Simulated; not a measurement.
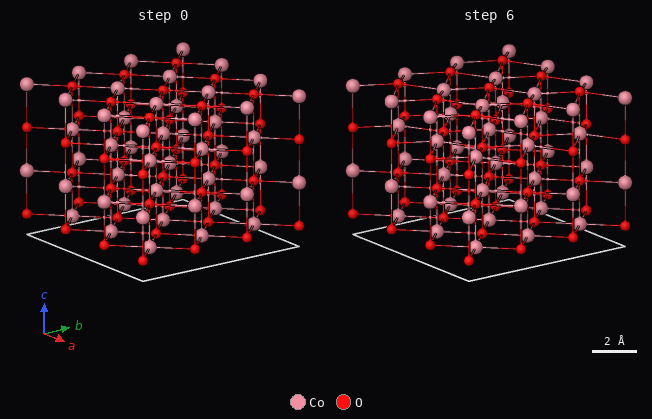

The structure of a slab of composition CoO (cut from the I4/mmm phase) before (left) and after (right) a constrained relaxation, at one scale.

A ball-and-stick model of the 3 × 3 repeat of the cell, outlined in the plane, without the vacuum, seen from a free direction.

Case: clean slab, lower half held. The slab is the (0 0 1) face of CoO. 4 atoms are held fixed.

These are results of DFT PBE, scalar-relativistic, plane waves, PAW, not measurements.

Input file:
```yaml
crystal:
  lattice:
    - [3.0160003058, 0.0, 0.0]
    - [0.0, 3.0160003058, 0.0]
    - [0.0, 0.0, 23.3217498647]
  atoms:
    - { symbol: Co, position: [0.5, 0.5, 0.3644666481], spin: 2.73 }
    - { symbol: O, position: [0.0, 0.0, 0.3644666481], spin: 0.35 }
    - { symbol: Co, position: [0.0, 0.0, 0.454822216], spin: 2.73 }
    - { symbol: O, position: [0.5, 0.5, 0.454822216], spin: 0.35 }
    - { symbol: Co, position: [0.5, 0.5, 0.545177784], spin: 2.73 }
    - { symbol: O, position: [0.0, 0.0, 0.545177784], spin: 0.35 }
    - { symbol: Co, position: [0.0, 0.0, 0.6355333519], spin: 2.73 }
    - { symbol: O, position: [0.5, 0.5, 0.6355333519], spin: 0.35 }
basis:
  ecutwfc: 420
kpoints:
  mp_grid: { grid: [10, 10, 1] }
hamiltonian:
  xc: pbe
scf:
  occupations: { method: gaussian, width: 0.1 }
output:
  forces: true
  eigenvalues: true
  populations: true
  write_density: true
  write_potential: true
  elf: true
  volumetric_format: npy
magnetization:
  spin_polarized: true
relax:
  adjacent_minimum: "off"
  f_tol: 0.03
  max_steps: 70
  constraints: [{ sites: [0, 1, 2, 3] }]
efield:
  axis: 3
  dipole_correction: true
  ramp_width: 0.04
```

Run as
```bash
dft run input.yaml --threads 2 --pin off --max-ram 5120MiB --backend cpu --events-out ev --progress --plain --runs-dir out
```

Describe what moved and what it gained.

Answer. Co5 moves most: 0.19 Å along the normal (+c). Largest moves by element: Co 0.19 Å, O 0.12 Å. The cell doesn't change. Some distances before and after: O4–Co5 2.107 → 2.298 Å, Co5–O8 2.107 → 2.041 Å, Co3–O6 2.107 → 2.095 Å, Co5–O6 2.133 → 2.142 Å. Bond angles that change, for instance: Co7–O8–Co7 180.0° → 168.8°, O6–Co5–O6 180.0° → 169.1°, Co5–O8–Co7 90.0° → 84.4°. The energy falls by 47.8 meV per cell of the calculation in 6 geometry steps. Largest force component left free by the constraints: 0.26 eV/Å at the start, 0.01 eV/Å at the end. The run may lie on a higher electronic state than the lowest, so the end point isn't shown to be the ground-state structure.

Run time: a run of the PBE relaxation behind this (8 atoms in its input) took 8.7 min (wall time) on 2 threads of Intel Xeon at 2.5 GHz (Skylake/Cascade Lake), with a peak memory of 0.8 GiB. The host was shared, and the program was a development build.
